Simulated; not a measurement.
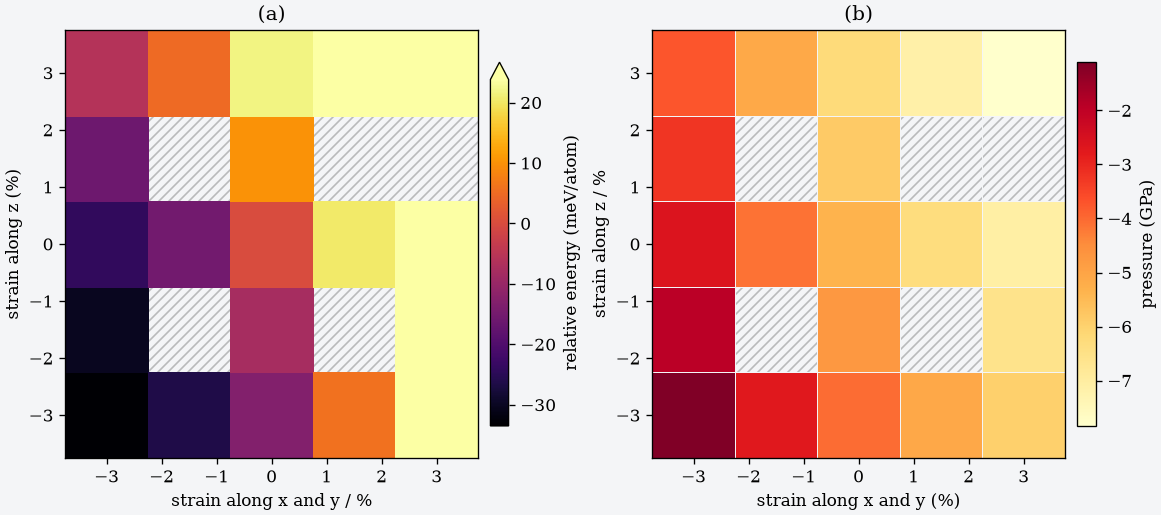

KCaF₃ (Pm-3m, No. 221; 5 atoms in the cell). The cell is strained homogeneously, by one strain along x and y and another along z, with fractional coordinates fixed (x, y and z along the cube axes). The first coordinate is: strain along x and y; the second: strain along z. Grid: 5 × 5 points. At 5 points there is no value. Points are written as (first, second). Energies: meV/atom, counted from the unstrained cell. The reference cell is the one listed in the database, not relaxed at this level. All numbers below come from DFT LDA, scalar-relativistic, plane waves, PAW. Settings: cutoff 420 eV, k-mesh 6×6×6, gaussian smearing 0.05 eV, no spin polarisation.

Panel (a) is the energy and panel (b) the computed pressure on the same grid.

The picture shows one coloured cell a grid point, one colour for all values above the top of the scale, hatched blanks where no value was computed.

How does the pressure vary over the map, and what is it at the lowest grid point?

It runs from −7.8 GPa at (3.0 %, 3.0 %) to −1.1 GPa at (−3.0 %, −3.0 %). At the lowest grid point, (−3.0 %, −3.0 %), it is −1.1 GPa. That point lies on the edge of the scan.
